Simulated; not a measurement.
CaGa$_{17}$N$_{18}$ (cell with a defect)

Input file:

```
crystal:
  lattice:
    - [4.8275356946, 2.7871790329, 5.2431089265]
    - [-4.8275356947, 2.7871790328, 5.2431089265]
    - [1.0e-10, -5.5743580657, 5.2431089265]
  atoms:
    - { symbol: Ca, position: [0.3886005034, 0.3886005034, 0.7219338368], spin: 0.2 }
    - { symbol: Ga, position: [0.3886005034, 0.7219338368, 0.3886005034] }
    - { symbol: Ga, position: [0.7219338368, 0.0552671701, 0.7219338368] }
    - { symbol: Ga, position: [0.3886005034, 0.0552671701, 0.0552671701] }
    - { symbol: Ga, position: [0.7219338368, 0.3886005034, 0.3886005034] }
    - { symbol: Ga, position: [0.0552671701, 0.7219338368, 0.7219338368] }
    - { symbol: Ga, position: [0.7219338368, 0.7219338368, 0.0552671701] }
    - { symbol: Ga, position: [0.0552671701, 0.0552671701, 0.3886005034] }
    - { symbol: Ga, position: [0.0552671701, 0.3886005034, 0.0552671701] }
    - { symbol: Ga, position: [0.444156059, 0.7774893923, 0.7774893923] }
    - { symbol: Ga, position: [0.444156059, 0.1108227256, 0.444156059] }
    - { symbol: Ga, position: [0.7774893923, 0.444156059, 0.7774893923] }
    - { symbol: Ga, position: [0.444156059, 0.444156059, 0.1108227256] }
    - { symbol: Ga, position: [0.7774893923, 0.7774893923, 0.444156059] }
    - { symbol: Ga, position: [0.1108227256, 0.1108227256, 0.7774893923] }
    - { symbol: Ga, position: [0.7774893923, 0.1108227256, 0.1108227256] }
    - { symbol: Ga, position: [0.1108227256, 0.444156059, 0.444156059] }
    - { symbol: Ga, position: [0.1108227256, 0.7774893923, 0.1108227256] }
    - { symbol: "N", position: [0.5141772744, 0.5141772744, 0.8475106077], spin: 0.2 }
    - { symbol: "N", position: [0.5141772744, 0.8475106077, 0.5141772744] }
    - { symbol: "N", position: [0.8475106077, 0.180843941, 0.8475106077] }
    - { symbol: "N", position: [0.5141772744, 0.180843941, 0.180843941] }
    - { symbol: "N", position: [0.8475106077, 0.5141772744, 0.5141772744] }
    - { symbol: "N", position: [0.180843941, 0.8475106077, 0.8475106077] }
    - { symbol: "N", position: [0.8475106077, 0.8475106077, 0.180843941] }
    - { symbol: "N", position: [0.180843941, 0.180843941, 0.5141772744] }
    - { symbol: "N", position: [0.180843941, 0.5141772744, 0.180843941] }
    - { symbol: "N", position: [0.2363994966, 0.5697328299, 0.5697328299], spin: 0.2 }
    - { symbol: "N", position: [0.2363994966, 0.9030661632, 0.2363994966] }
    - { symbol: "N", position: [0.5697328299, 0.2363994966, 0.5697328299], spin: 0.2 }
    - { symbol: "N", position: [0.2363994966, 0.2363994966, 0.9030661632], spin: 0.2 }
    - { symbol: "N", position: [0.5697328299, 0.5697328299, 0.2363994966] }
    - { symbol: "N", position: [0.9030661632, 0.9030661632, 0.5697328299] }
    - { symbol: "N", position: [0.5697328299, 0.9030661632, 0.9030661632] }
    - { symbol: "N", position: [0.9030661632, 0.2363994966, 0.2363994966] }
    - { symbol: "N", position: [0.9030661632, 0.5697328299, 0.9030661632] }
  host:
    lattice:
      - [3.2183571298, 0.0, 0.0]
      - [-1.6091785649, 2.7871790328, 0.0]
      - [0.0, 0.0, 5.2431089265]
    atoms:
      - { symbol: Ga, position: [0.6666666667, 0.3333333333, 0.4991348436] }
      - { symbol: Ga, position: [0.3333333333, 0.6666666667, 0.9991348436] }
      - { symbol: "N", position: [0.6666666667, 0.3333333333, 0.8758651564] }
      - { symbol: "N", position: [0.3333333333, 0.6666666667, 0.3758651564] }
basis:
  ecutwfc: 420
  xc_grid: 2
kpoints:
  mp_grid: { grid: [2, 2, 2], shift: [0.5, 0.5, 0.5] }
hamiltonian:
  xc: pbe
scf:
  occupations: { method: gaussian, width: 0.02 }
  lower_state_search: "off"
output:
  forces: true
  stress: false
  eigenvalues: true
  populations: true
  charged_corrections:
    defect_position: [0.3886005, 0.3886005, 0.72193384]
    epsilon: [[10.491, 0.0, 0.0], [0.0, 10.491, 0.0], [0.0, 0.0, 11.6882]]
  write_density: true
  write_potential: true
  elf: true
  volumetric_format: npy
magnetization:
  spin_polarized: true
relax:
  adjacent_minimum: "off"
  f_tol: 0.03
  max_steps: 40
```

Command:

```sh
dft run input.yaml --threads 8 --pin off --max-ram 16384MiB --backend cpu --events-out ev --progress --plain --runs-dir out
```

The fields are those of the run's last geometry, not of the input's.

Spin-polarised.

Method: DFT PBE, scalar-relativistic, plane waves, PAW.

### What will maps of the valence pseudo-density and electron localisation function show?

Ga–N (1.91 Å): ρ at the midpoint is about 0.79 e/Å³; the ELF peaks at about 0.85 in the valence shell of N, 0.6 Å from its nucleus, and is about 0.50 at the midpoint.
Ca–N (2.24 Å): the density is about 0.44 e/Å³ at the midpoint; the ELF peaks at about 0.85 in the valence shell of N, 0.7 Å from its nucleus, and is about 0.20 at the midpoint: no localised pair shows between them.
Ga–N (1.97 Å): ρ at the midpoint is about 0.71 e/Å³; the ELF peaks at about 0.85 in the valence shell of N, 0.7 Å from its nucleus, and is about 0.45 at the midpoint.
Ga–N (2.00 Å): ρ is about 0.68 e/Å³ halfway; the ELF peaks at about 0.85 in the valence shell of N, 0.7 Å from its nucleus, and is about 0.45 at the midpoint.

### Does the calculation give a band gap?

It has no gap at the Fermi level in this calculation.

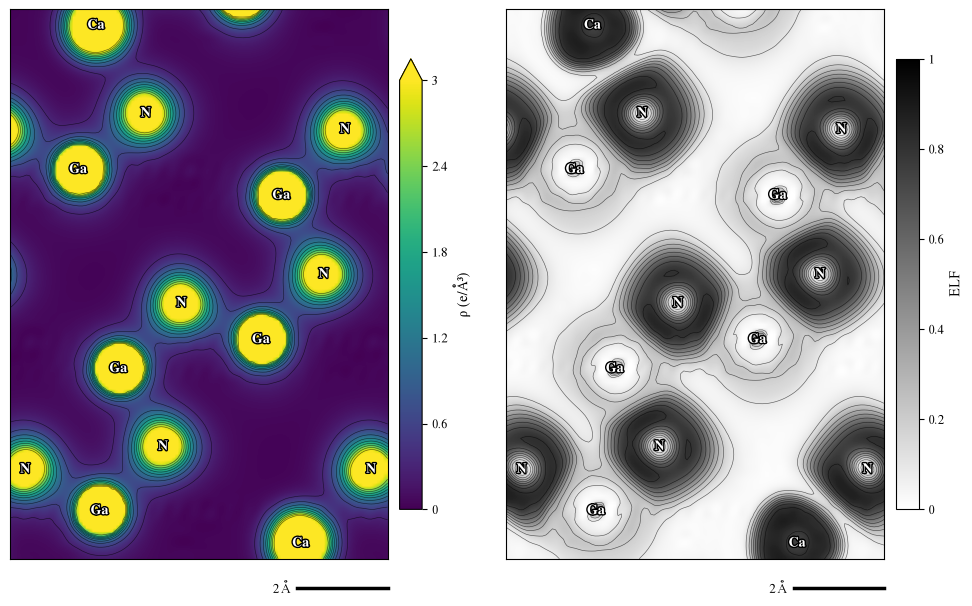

Computed valence pseudo-density and electron localisation function on the (11̄0) plane of the calculation cell, in this order. 

The density is the valence pseudo-density of a PAW calculation; it isn't the true density close to the nuclei.

Timing: the PBE relaxation behind this (36 atoms in its input) took 74 s of wall time on 8 threads of Arm Neoverse V2, with a peak memory of 1.9 GiB. The machine was shared, and the program was a development build.
